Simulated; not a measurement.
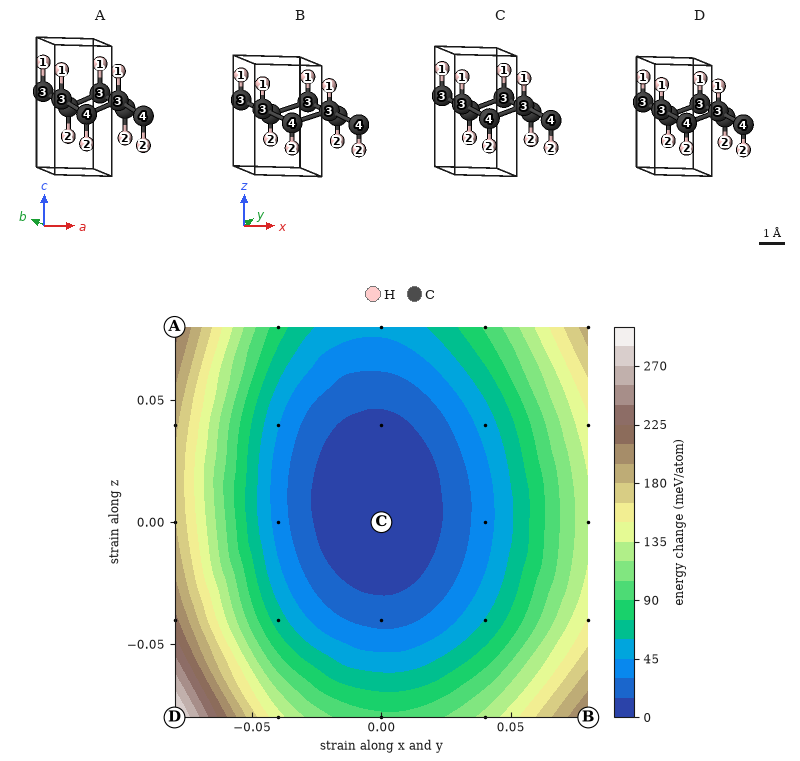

Energy scan for crystalline HC (P-3m1), in which the cell is strained equally along x and y and separately along z, with the atoms kept at their fractional coordinates. x, y and z are the Cartesian axes of the input. The map is interpolated between the computed points (dots). The lettered frames are marked on it. A ball-and-stick model of the cell of the calculation, repeated 2 × 2 × 1 with one cell outlined, seen slightly off an axis.

Theory: DFT PBEsol, scalar-relativistic, plane waves, PAW. (plane-wave cutoff 420 eV; k-point mesh 12 × 12 × 6; occupations gaussian; smearing width 0.05 eV; no spin polarisation). Energies (free energies at the smearing named) are counted from the cell as listed in its source, which wasn't relaxed.

### Describe the energy landscape.

In pairs of (strain along x and y; strain along z): the lowest computed point lies at (0.000, 0.000) (0.0 meV/atom), the highest at (−0.080, −0.080) (293.4 meV/atom).  Over the ranges scanned the energy rises more along the first axis, the in-plane strain. The pressure runs from −29.2 GPa at (0.080, 0.080) to 75.2 GPa at (−0.080, −0.080). The frames lie at A (−0.080, 0.080): 217.1 meV/atom, B (0.080, −0.080): 212.5 meV/atom, C (0.000, 0.000): 0.0 meV/atom, D (−0.080, −0.080): 293.4 meV/atom.

The computed points:

Rows: strain along x and y; columns: strain along z; values in meV/atom.

```csv
,−0.080,−0.040,0.000,0.040,0.080
−0.080,293.4,214.5,181.0,184.2,217.1
−0.040,140.8,67.3,38.6,45.8,82.1
0.000,93.9,25.0,0.0,10.3,49.1
0.040,125.0,60.0,38.1,50.9,91.6
0.080,212.5,150.8,131.7,146.6,188.6
```

Timing: 25 of the runs behind this (PBEsol single point; inputs of 4 atoms) needed 0.61 to 1 s of wall time each (median 0.68 s), on one thread (processor not recorded). The program was a development build.
